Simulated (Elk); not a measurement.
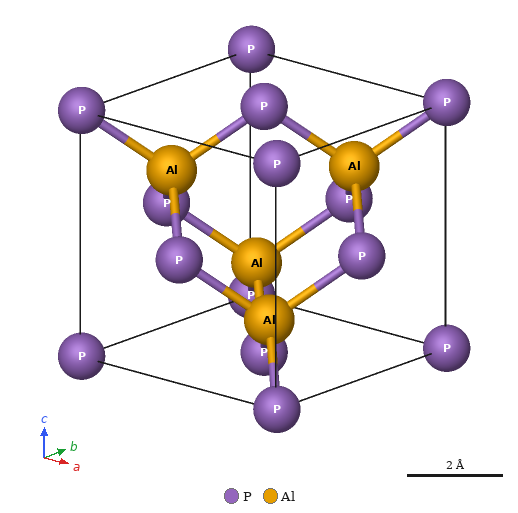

Drawn in the ball-and-stick manner and seen from a general direction. The drawn cell (a repeat of the simulation cell) is drawn as a box. Cell: a = 5.451 Å, b = 5.451 Å, c = 5.451 Å, α = 90.00°, β = 90.00°, γ = 90.00°.

Describe the arrangement of the atoms.

- Formula: AlP.
- Strictly the space group is Imm2 (No. 44, within 0.01 Å). It is a distorted form of a face-centred cubic structure, space group F-43m (No. 216) within 0.25 Å: zinc blende (sphalerite type).
- Counting shared atoms by their share gives 4 Al, 4 P, or 8 atoms.
- P is linked to four Al in a tetrahedral arrangement at about 2.3 Å. Each Al has four P in a tetrahedral arrangement at about 2.3 Å.
- The bonds build a three-dimensional framework.

The starting point was a structure as deposited in the Crystallography Open Database. The cell was then strained or its atoms displaced on purpose. A calculation with Elk used it as input.

The Elk run behind this (2 atoms in its input) took 3.8 min on one thread (processor not recorded).
